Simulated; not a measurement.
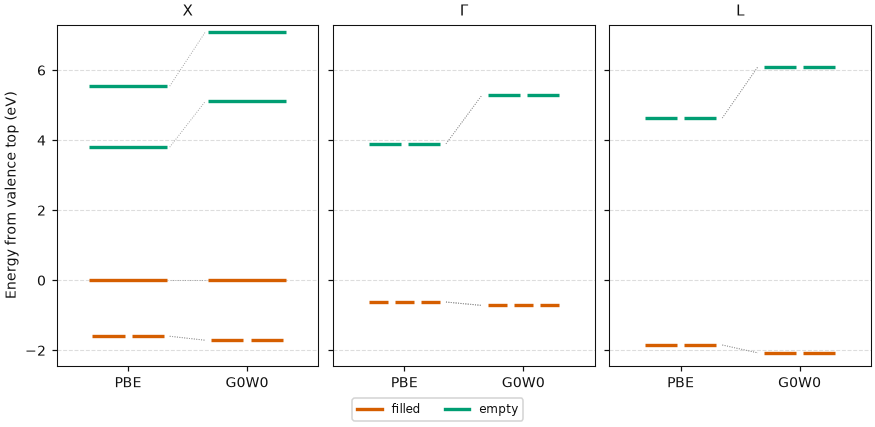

Levels at X, Γ and L in PBE and in G0W0, each set counted from its own valence top. Degenerate partners of corrected states are drawn at the same energy.

System: fluorite-type HfO₂, space group Fm-3m (No. 225), 3 atoms in the primitive cell, relaxed with r2SCAN; cubic a = 5.058 Å. Starting point: PBE, built-in PAW set, no spin polarisation, no spin-orbit coupling, 6×6×6 k mesh, 420 eV cutoff, fixed occupations. Many-body step: G0W0 with empty bands 96, screening cutoff 120 eV and frequency treatment contour deformation.

> What does G0W0 do to the gap?

Over the k points that were corrected, the smallest gap goes from 3.80 eV in PBE (direct at X) to 5.11 eV in G0W0 (direct at X), a change of +1.31 eV (+34 %).

> Is the correction a rigid shift of the empty levels?

Counted from the valence top, the lowest empty level moves by +1.31 eV at X, +1.38 eV at Γ and +1.47 eV at L; over the 12 points that were corrected the shifts run from +1.31 to +1.47 eV: a spread of 0.16 eV on a mean of 1.41 eV, so one scissor shift describes this level well. The top filled level also moves against the valence top, by −0.23 eV at L.

> What are the quasiparticle weights at the band edges?

The quasiparticle weight (renormalisation factor) lies between 0.77 and 0.82 for the top filled and first empty levels.

| k point | PBE direct gap (eV) | G0W0 direct gap (eV) |
| --- | --- | --- |
| X | 3.80 | 5.11 |
| Γ | 4.52 | 5.99 |
| L | 6.48 | 8.17 |

Spin-orbit coupling is left out, which matters for Hf. The usual form of HfO2 is monoclinic (baddeleyite). Bands, cutoffs and mesh are finite, so these values aren't at the basis limit.

Run time: the run behind this (3 atoms in its input) took 83 s (wall time) on 2 threads of Arm Neoverse N1. Command: `dft run input.yaml --threads 2 --pin off --max-ram 2211MiB --backend cpu --events-out ev --progress --plain --runs-dir out`. The host was shared, so the time is rough. The program was a development build.
